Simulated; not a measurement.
# Sn$_{12}$SiO$_{24}$: single-point calculation (part 2 of 2)

The same run, continued: Sn$_{12}$SiO$_{24}$ (defect cell, 37 atoms in the cell); DFT PBE, scalar-relativistic, plane waves, PAW, spin-polarised; cutoff 420 eV, 2×2×1 k-mesh, Gaussian smearing of 0.05 eV, collinear spins. The structure derives from a Materials Project entry.

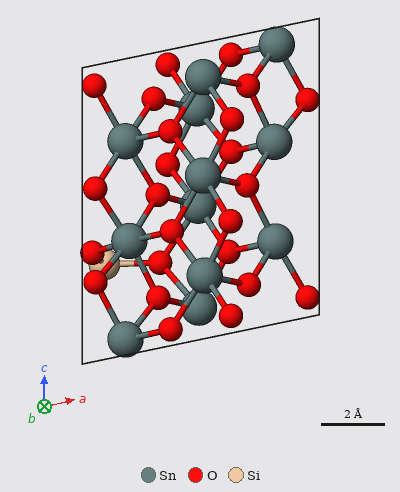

**Figure 1.** The structure as given in the input (ball-and-stick view of the cell of the calculation, along the b axis). An atom can appear more than once, as a periodic image.

**The program's output, continued**
```
--- Forces (eV/Å), atoms counted from 1 ---
  atom   1  Sn     0.01760991    -0.00622344     0.02690851
  atom   2  Sn     0.00325036    -0.03513039    -0.00784243
  atom   3  Sn    -0.00060573    -0.00156922    -0.01868223
  atom   4  Sn    -0.00423458    -0.00384390     0.00371676
  atom   5  Sn    -0.00450491     0.00776749     0.00601527
  atom   6  Sn     0.00213955     0.01652630    -0.00906883
  atom   7  Sn     0.01650865    -0.00196021    -0.01524993
  atom   8  Sn    -0.00697189    -0.01149518    -0.00961675
  atom   9  Sn     0.00052794    -0.00725551     0.01913132
  atom  10  Sn    -0.02686695     0.02517667     0.00050396
  atom  11  Sn    -0.01091282    -0.00239611    -0.02689400
  atom  12  Sn    -0.01199488    -0.00799181     0.01787670
  atom  13  O      0.00933157     0.00078601     0.00318419
  atom  14  O     -0.00256258     0.00047890     0.00363312
  atom  15  O     -0.00494383     0.00544409    -0.00055576
  atom  16  O     -0.00579076    -0.00961023    -0.00607621
  atom  17  O     -0.00409922     0.00771355     0.00269311
  atom  18  O      0.00302502     0.01353032     0.00912116
  atom  19  O      0.01140043    -0.00882989     0.00098918
  atom  20  O     -0.00137738     0.00702690    -0.00432978
  atom  21  O     -0.00078363    -0.01197404    -0.00534032
  atom  22  O     -0.02136156     0.00253346     0.01856764
  atom  23  O     -0.00168738     0.00379635    -0.01389112
  atom  24  O      0.01032950    -0.00326584     0.00281109
  atom  25  O      0.00257853     0.00188158     0.01408859
  atom  26  O      0.00421109    -0.00853621     0.00172804
  atom  27  O     -0.00107289    -0.00002890    -0.00483216
  atom  28  O      0.02680060    -0.02167471    -0.00223834
  atom  29  O     -0.01384347    -0.00597751     0.00262216
  atom  30  O      0.00108624     0.00787141    -0.01838280
  atom  31  O      0.00258487    -0.00433652    -0.01918059
  atom  32  O     -0.00970929     0.00159222     0.00247932
  atom  33  O      0.00696940     0.00381116     0.00816083
  atom  34  O     -0.00593557     0.00391665    -0.00710329
  atom  35  O      0.00734916    -0.00167784     0.01709556
  atom  36  O      0.01355095    -0.00346389     0.00821826
  atom  37  Si     0.00000617     0.04739029    -0.00026289
  max |Σ_I F_I| component: 2.64e-6 eV/Å
--- Band table (eV; the first three rows and the last of 8) ---
  k-point 0 ↑: bands = ["-14.8977", "-14.8906", "-14.8001", "-14.7579", "-14.7372", "-14.7092", "-14.6999", "-14.6824", "-14.6097", "-14.5534", "-14.4892", "-14.4035", "-14.3485", "-14.2852", "-14.2693", "-14.2109", "-14.1814", "-14.1704", "-14.1473", "-14.1177", "-14.1034", "-14.0864", "-14.0723", "-14.0544", "-14.0504", "-14.0479", "-14.0328", "-14.0292", "-14.0136", "-14.0033", "-13.9947", "-13.9868", "-13.9729", "-13.9653", "-13.9572", "-13.9337", "-13.9307", "-13.9227", "-13.9127", "-13.9080",
      "-13.8984", "-13.8893", "-13.8815", "-13.8782", "-13.8703", "-13.8676", "-13.8578", "-13.8521", "-13.8453", "-13.8157", "-13.8112", "-13.8051", "-13.8025", "-13.7859", "-13.7743", "-13.7709", "-13.7607", "-13.7507", "-13.7459", "-13.6899", "-12.6022", "-12.0226", "-11.7994", "-11.6918", "-11.6216", "-11.4177", "-11.3637", "-11.2991", "-11.1466", "-10.9560", "-10.9272", "-10.8354", "-10.5756", "-10.4802", "-10.3530", "-10.0751", "-9.9161", "-9.8908", "-9.7225", "-9.6968",
      "-9.5520", "-9.5183", "-9.4756", "-9.4666", "-1.1927", "-1.1039", "-1.0413", "-0.8755", "-0.8638", "-0.8067", "-0.5971", "-0.3160", "-0.2592", "-0.0946", "0.3668", "0.6380", "1.1038", "1.1367", "1.3051", "1.6040", "1.6783", "1.7473", "1.9012", "1.9320", "2.0849", "2.2724", "2.2973", "2.3548", "2.4145", "2.4901", "2.6547", "2.6749", "2.7520", "2.7675", "2.8230", "2.9467", "2.9613", "3.0273", "3.2578", "3.2712",
      "3.3700", "3.4855", "3.5464", "3.8276", "3.8359", "4.0531", "4.1157", "4.2130", "4.2573", "4.3420", "4.3815", "4.5032", "4.5320", "4.5753", "4.6324", "4.6961", "4.7183", "4.7610", "4.8202", "4.8402", "4.8821", "4.9014", "4.9278", "4.9593", "4.9799", "4.9939", "5.0589", "5.1015", "5.1746", "5.2186", "5.2798", "5.3442", "5.4262", "5.4536", "5.5001", "5.5093", "6.2688", "7.5368", "9.2937", "9.6451",
      "10.2666", "10.3441", "10.4521", "10.5432", "10.7941", "10.9566", "11.1037", "11.2789", "11.5911", "11.6761", "12.0031", "12.0294"]
  k-point 1 ↑: bands = ["-14.9393", "-14.8817", "-14.7970", "-14.7525", "-14.7226", "-14.7019", "-14.6926", "-14.6680", "-14.5869", "-14.5301", "-14.4976", "-14.4456", "-14.3811", "-14.2737", "-14.2361", "-14.2047", "-14.1913", "-14.1774", "-14.1450", "-14.1311", "-14.1064", "-14.1006", "-14.0712", "-14.0578", "-14.0504", "-14.0483", "-14.0365", "-14.0285", "-14.0026", "-13.9993", "-13.9951", "-13.9855", "-13.9778", "-13.9679", "-13.9472", "-13.9367", "-13.9307", "-13.9196", "-13.9141", "-13.9013",
      "-13.9007", "-13.8937", "-13.8848", "-13.8787", "-13.8728", "-13.8694", "-13.8579", "-13.8520", "-13.8470", "-13.8166", "-13.8139", "-13.8023", "-13.8011", "-13.7854", "-13.7748", "-13.7707", "-13.7613", "-13.7506", "-13.7463", "-13.6901", "-12.3860", "-12.2753", "-11.8504", "-11.7743", "-11.5785", "-11.4391", "-11.3541", "-11.0963", "-11.0508", "-11.0420", "-10.9272", "-10.8544", "-10.6178", "-10.4844", "-10.3418", "-10.1451", "-9.9192", "-9.8445", "-9.7420", "-9.7232",
      "-9.6207", "-9.4645", "-9.4327", "-9.4156", "-1.3139", "-1.2282", "-1.1743", "-0.9227", "-0.7982", "-0.7126", "-0.5065", "-0.3785", "-0.2684", "0.2255", "0.4628", "0.6722", "1.2122", "1.2493", "1.4268", "1.6393", "1.7088", "1.7626", "1.8206", "1.9330", "1.9935", "2.0797", "2.1617", "2.2794", "2.2995", "2.4023", "2.4402", "2.5545", "2.5681", "2.6894", "2.8617", "2.9085", "3.0809", "3.2317", "3.3145", "3.4691",
      "3.5036", "3.6223", "3.6730", "3.7682", "3.8332", "3.8747", "3.9679", "4.0992", "4.2930", "4.3058", "4.3578", "4.4648", "4.5021", "4.5567", "4.6036", "4.6857", "4.7008", "4.7262", "4.8104", "4.8475", "4.8758", "4.9029", "4.9303", "4.9892", "5.0540", "5.0763", "5.0950", "5.1152", "5.1502", "5.1866", "5.2635", "5.3166", "5.3359", "5.4987", "5.5076", "5.5387", "6.7847", "7.8879", "9.2264", "9.5205",
      "9.7112", "10.3328", "10.5730", "10.6352", "10.8094", "10.8932", "11.0691", "11.1290", "11.7072", "11.7906", "12.0313", "12.1739"]
  k-point 2 ↑: bands = ["-14.8984", "-14.8907", "-14.8264", "-14.7823", "-14.7541", "-14.7131", "-14.6866", "-14.6277", "-14.5819", "-14.5233", "-14.4690", "-14.4139", "-14.3792", "-14.3065", "-14.2635", "-14.2147", "-14.1907", "-14.1574", "-14.1441", "-14.1296", "-14.1120", "-14.0932", "-14.0797", "-14.0581", "-14.0518", "-14.0441", "-14.0338", "-14.0280", "-14.0273", "-14.0029", "-13.9935", "-13.9814", "-13.9740", "-13.9642", "-13.9445", "-13.9346", "-13.9301", "-13.9152", "-13.9104", "-13.9070",
      "-13.9019", "-13.8927", "-13.8811", "-13.8776", "-13.8724", "-13.8678", "-13.8601", "-13.8523", "-13.8465", "-13.8156", "-13.8118", "-13.8039", "-13.8024", "-13.7856", "-13.7734", "-13.7695", "-13.7610", "-13.7515", "-13.7466", "-13.6908", "-12.5211", "-12.0500", "-11.8960", "-11.7654", "-11.5248", "-11.4646", "-11.4014", "-11.1481", "-11.0987", "-10.9821", "-10.9566", "-10.8600", "-10.5645", "-10.4916", "-10.2815", "-10.2651", "-9.8972", "-9.8617", "-9.7461", "-9.6684",
      "-9.6028", "-9.5195", "-9.4305", "-9.3812", "-1.3082", "-1.2309", "-1.1376", "-0.9489", "-0.8881", "-0.7412", "-0.5692", "-0.3548", "-0.0713", "0.2537", "0.4793", "0.6167", "1.1867", "1.2867", "1.3350", "1.5979", "1.7156", "1.7708", "1.8428", "1.9155", "2.0193", "2.1094", "2.2236", "2.2575", "2.3599", "2.4939", "2.5124", "2.5920", "2.6360", "2.6943", "2.7237", "2.7923", "2.8600", "3.0068", "3.2813", "3.4611",
      "3.6226", "3.6405", "3.7242", "3.8080", "3.9001", "3.9362", "4.0028", "4.1440", "4.1951", "4.3925", "4.4140", "4.4830", "4.5144", "4.5367", "4.6412", "4.6553", "4.7078", "4.7701", "4.7850", "4.8261", "4.8825", "4.9178", "4.9509", "4.9705", "5.0235", "5.0412", "5.0893", "5.1078", "5.1414", "5.1727", "5.2298", "5.2964", "5.3964", "5.4471", "5.4980", "5.6122", "6.6619", "8.0132", "8.8200", "9.6779",
      "9.9595", "10.2645", "10.4405", "10.6168", "10.7655", "10.9722", "11.1256", "11.1806", "11.7025", "11.7778", "11.9333", "12.1451"]
  k-point 3 ↓: bands = ["-14.9749", "-14.8788", "-14.7840", "-14.7578", "-14.7175", "-14.7023", "-14.6497", "-14.6291", "-14.5557", "-14.5446", "-14.4889", "-14.4802", "-14.3921", "-14.3584", "-14.2503", "-14.1996", "-14.1881", "-14.1530", "-14.1483", "-14.1127", "-14.1051", "-14.0870", "-14.0695", "-14.0582", "-14.0504", "-14.0447", "-14.0323", "-14.0270", "-14.0151", "-14.0049", "-13.9983", "-13.9812", "-13.9751", "-13.9725", "-13.9555", "-13.9368", "-13.9283", "-13.9210", "-13.9167", "-13.9082",
      "-13.9005", "-13.8913", "-13.8874", "-13.8752", "-13.8712", "-13.8676", "-13.8598", "-13.8546", "-13.8476", "-13.8161", "-13.8135", "-13.8049", "-13.8009", "-13.7821", "-13.7736", "-13.7696", "-13.7607", "-13.7517", "-13.7468", "-13.6907", "-12.3227", "-12.0867", "-11.8917", "-11.7759", "-11.6632", "-11.5896", "-11.4773", "-11.2460", "-11.1531", "-11.0348", "-10.8354", "-10.6472", "-10.5043", "-10.4093", "-10.2816", "-10.1778", "-9.9082", "-9.8452", "-9.8061", "-9.7703",
      "-9.6298", "-9.5130", "-9.4601", "-9.3209", "-1.5731", "-1.2882", "-1.2353", "-0.9980", "-0.7138", "-0.6480", "-0.4031", "-0.0373", "0.0686", "0.2069", "0.4030", "0.7260", "1.0432", "1.1731", "1.4073", "1.4706", "1.5153", "1.6201", "1.7332", "1.9409", "1.9966", "2.0635", "2.2234", "2.2472", "2.3819", "2.4121", "2.4783", "2.5776", "2.6074", "2.6380", "2.8742", "2.9836", "3.1101", "3.2045", "3.3588", "3.4205",
      "3.4628", "3.6176", "3.6785", "3.7635", "3.8175", "3.9905", "4.1270", "4.2193", "4.2683", "4.3364", "4.3879", "4.4566", "4.5079", "4.5280", "4.5971", "4.6142", "4.7071", "4.7539", "4.7914", "4.8288", "4.8551", "4.8807", "4.9004", "4.9541", "4.9674", "5.0314", "5.0802", "5.1499", "5.1702", "5.1748", "5.2618", "5.2980", "5.3338", "5.4435", "5.4980", "5.6081", "6.8646", "8.3347", "9.2726", "9.4444",
      "9.6144", "10.2052", "10.3078", "10.5844", "10.6891", "10.9200", "10.9861", "11.1267", "11.7173", "11.8194", "12.0629", "12.3074"]
--- Löwdin populations: 37 sites ---
  site symbol       q [e]    m [muB]
     0     Sn     12.3196     0.0000
     1     Sn     12.3407     0.0000
     2     Sn     12.3110    -0.0000
     3     Sn     12.3453     0.0000
     4     Sn     12.3418    -0.0000
     5     Sn     12.3219    -0.0000
     6     Sn     12.3227     0.0000
     7     Sn     12.3550    -0.0000
     8     Sn     12.3155    -0.0000
     9     Sn     12.5625    -0.0000
    10     Sn     12.4847     0.0000
    11     Sn     12.3269    -0.0000
    12      O      6.7968    -0.0000
    13      O      6.7819    -0.0000
    14      O      6.7950    -0.0000
    15      O      6.7961     0.0000
    16      O      6.7970     0.0000
    17      O      6.7998    -0.0000
    18      O      6.7876     0.0000
    19      O      6.7956     0.0000
    20      O      6.8002     0.0000
    21      O      6.8068    -0.0000
    22      O      6.8048     0.0000
    23      O      6.8019     0.0000
    24      O      6.7734     0.0000
    25      O      6.7753     0.0000
    26      O      6.7850    -0.0000
    27      O      6.7565    -0.0000
    28      O      6.7834     0.0000
    29      O      6.7859     0.0000
    30      O      6.7787     0.0000
    31      O      6.7534    -0.0000
    32      O      6.7746     0.0000
    33      O      6.7737     0.0000
    34      O      6.7784     0.0000
    35      O      6.7844     0.0000
    36     Si      3.0813     0.0000
  spilling = 0.005396 (of n_electrons = 316.000000)
--- Band densities, each state counted as filled ---
  window                                       electrons  max residual (eV)  cut levels
  e_range: [-0.84, -0.23]            0.750000 + 0.750000             1.0e-6           0
  e_range: [0.23, 0.84]              1.000000 + 1.000000             1.0e-6           0
  e_range: [-1.07, -0.21]            1.000000 + 1.000000             1.0e-6           0
  e_range: [-2.34, -1.68]            1.000000 + 1.000000             9.5e-7           0
```

Run time: the run behind this (37 atoms in its input, 3 SCF iterations) took 97 s (wall time) on 4 threads of Arm Neoverse V1, with a peak memory of 2.6 GiB. The command was `dft run input.yaml --threads 4 --pin off --max-ram 10240MiB --backend cpu --events-out ev --progress --plain --runs-dir out`. The host was shared, so the time is rough. The program was a development build.
